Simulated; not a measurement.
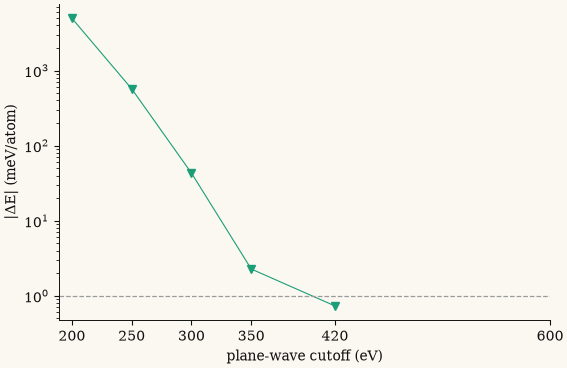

Convergence test: the plane-wave cutoff (density cutoff scaled with it) is varied and all else is held.
The run: ScTe (P1, 4 atoms in the cell), by DFT PBEsol, scalar-relativistic, plane waves, PAW; 8×8×4 k-mesh, Gaussian smearing of 0.1 eV.
ΔE is the free energy less its value at the largest setting, 600 eV.
Dashed lines or grey bands mark the tolerance: 1 meV/atom.
The atoms sit off their equilibrium sites.

From which setting is the free energy converged to 1 meV/atom?

Answer. The free energy is within 1 meV/atom of the largest setting's value from 420 eV on. It is off by 5000 meV/atom at 200 eV, 43 meV/atom at 300 eV and 2.3 meV/atom at 350 eV (always above it). The smaller bases give higher energies, which fall towards the limit as the basis grows.

Time and hardware: 6 timed runs behind this (PBEsol single point; inputs of 4 atoms) needed 6 to 23 s of wall time each (median 11 s), on 2 threads (processor not recorded). The program was a development build.
